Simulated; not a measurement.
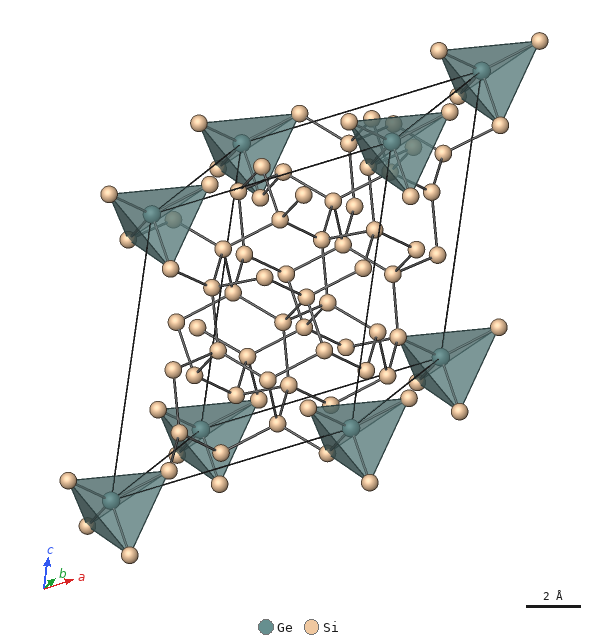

Shown here is a polyhedral view of the crystal, taken slightly off an axis. Lines trace the edges of the cell (the run's own, in a reduced setting). A few atoms beyond the faces are included.

The bonds drawn are Ge–Si up to 3.00 Å, Si–Si up to 2.58 Å (cut-off distances).

The composition is Si₄₇Ge.

Q: Give the coordination environment of Ge.

A: Each Ge has four Si in a distorted tetrahedral arrangement at about 2.4 Å.

Q: Does the bonding give isolated units, chains, sheets or a framework?

A: The bonds build a three-dimensional framework.

Q: What are the polyhedra, and do they share corners, edges or faces?

A: The polyhedra are GeSi4 tetrahedra; they share no atoms with one another.

Its origin is a structure as deposited in the Crystallography Open Database, repeated into a supercell with a point defect put in. The atoms were relaxed in a fixed cell with DFT, PBE, plane-wave PAW, scalar-relativistic.

Run time: the run behind this (48 atoms in its input) took 8.2 min (wall time) on one thread of Arm Neoverse V2. Launch command: `dft run input.yaml --threads 1 --pin off --max-ram 3072MiB --backend cpu --events-out ev --progress --plain --runs-dir out`. The host was shared, and the program was a development build.
